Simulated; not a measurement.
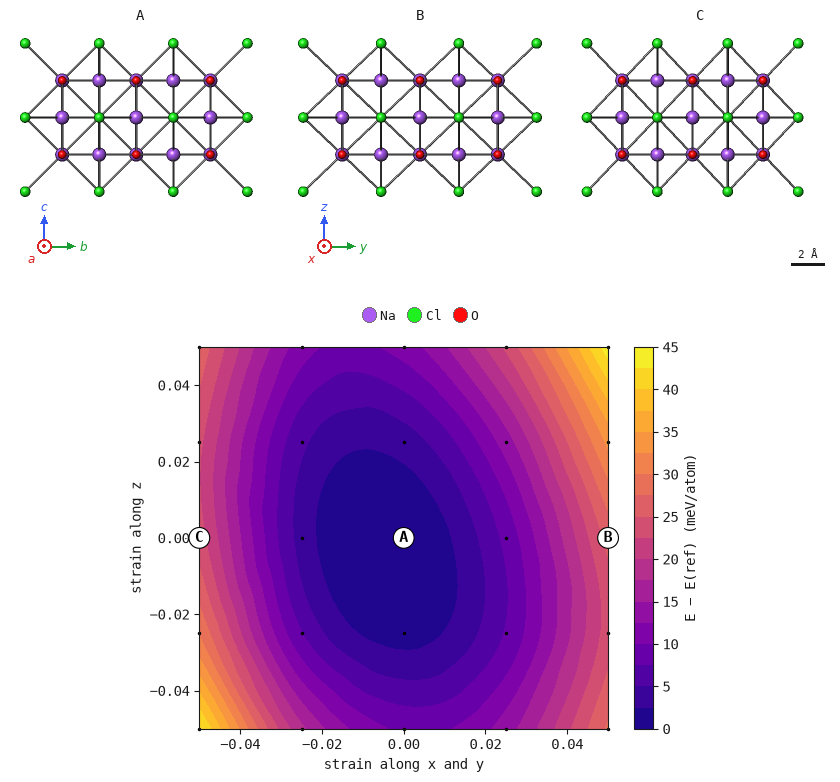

Crystalline Na$_{3}$ClO (Pm-3m): the cell is strained equally along x and y and separately along z, with the atoms kept at their fractional coordinates. x, y and z are the Cartesian axes of the input. The map is interpolated between the computed points (dots). The lettered frames are marked on it. A ball-and-stick model of the cell of the calculation, repeated 2 × 2 × 1 with one cell outlined, seen along the a axis.

All numbers below come from DFT PBEsol, scalar-relativistic, plane waves, PAW. Set-up: plane-wave cutoff 420 eV; k-point mesh 6 × 6 × 6; occupations gaussian; smearing width 0.05 eV; no spin polarisation. Energies (free energies at the smearing named) are counted from the cell as listed in its source, which wasn't relaxed.

> What does the map show?

In pairs of (strain along x and y; strain along z): the lowest computed point lies at (0.000, 0.000) (0.0 meV/atom), the highest at (0.050, 0.050) (43.9 meV/atom). The valley is tilted: raising the in-plane strain is made harder by raising the strain along z. Over the ranges scanned the energy rises more along the first axis, the in-plane strain. The pressure runs from −3.9 GPa at (0.050, 0.050) to 6.7 GPa at (−0.050, −0.050). The frames lie at A (0.000, 0.000): 0.0 meV/atom, B (0.050, 0.000): 25.9 meV/atom, C (−0.050, 0.000): 23.7 meV/atom.

Cost: 25 of the runs behind this (PBEsol single point; inputs of 5 atoms) took 1.6 to 4.1 s of wall time each (median 3.1 s), on one thread (processor not recorded). The program was a development build.
